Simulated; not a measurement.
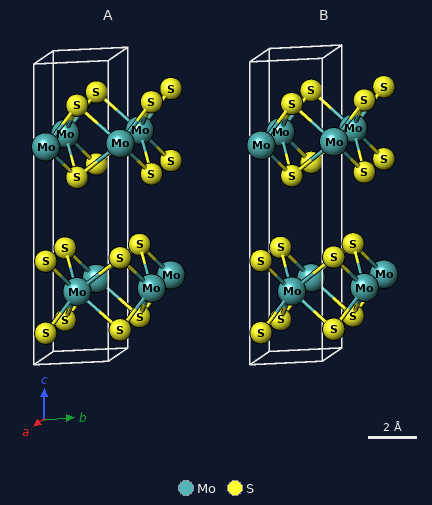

Two geometries of a crystal of MoS2 (built on the MoS2-type type): one is the relaxed structure, the other was perturbed away from it. The picture is a ball-and-stick view of the cell of the calculation, repeated 2 × 2 × 1 with one cell outlined, seen slightly off an axis.

Method: DFT r2SCAN, scalar-relativistic, plane waves, PAW. Set-up: plane-wave cutoff 500 eV; k-point mesh 8 × 8 × 2; occupations gaussian; smearing width 0.05 eV; collinear spin.

### Which one is perturbed?

Structure A is the perturbed one. The cell is strained by +3.0 % along [1 2 0], −0.7 % along c, none along the third axis (volume +2.2 %) and the S atoms are displaced by 0.01 Å relative to the cell. No relaxation follows. Some distances before and after: Mo–S 2.407 → 2.417 to 2.449 Å. The space group (tolerance 0.01 Å) goes from P6_3/mmc (No. 194) to Cmcm (No. 63). Energy change: +12.4 meV per atom. The pressure goes from −0.2 to −3.8 GPa. The principal stresses (compression positive) are −2.2 GPa along a, −2.4 GPa along c, −6.8 GPa along [1 2 0]. The largest forces, 0.29 eV/Å, act on 4 S atoms of the calculation's cell. The gap on the k-mesh: 1.35 eV before, 1.09 eV after.

Limits of the set-up: layers or molecules are held without a dispersion correction, so any spacing between them is unreliable.

Wall time of the runs with 6 atoms in the input: r2SCAN single point, 19 s; r2SCAN fixed-volume relaxation, 29 s. They ran on 4 threads of Arm Neoverse V1. Launch command: `dft run input.yaml --threads 4 --pin off --max-ram 7168MiB --backend cpu --events-out ev --progress --plain --runs-dir out`. The times give a sense of scale, and aren't a controlled comparison. The hosts were shared with other jobs. The program was a development build.
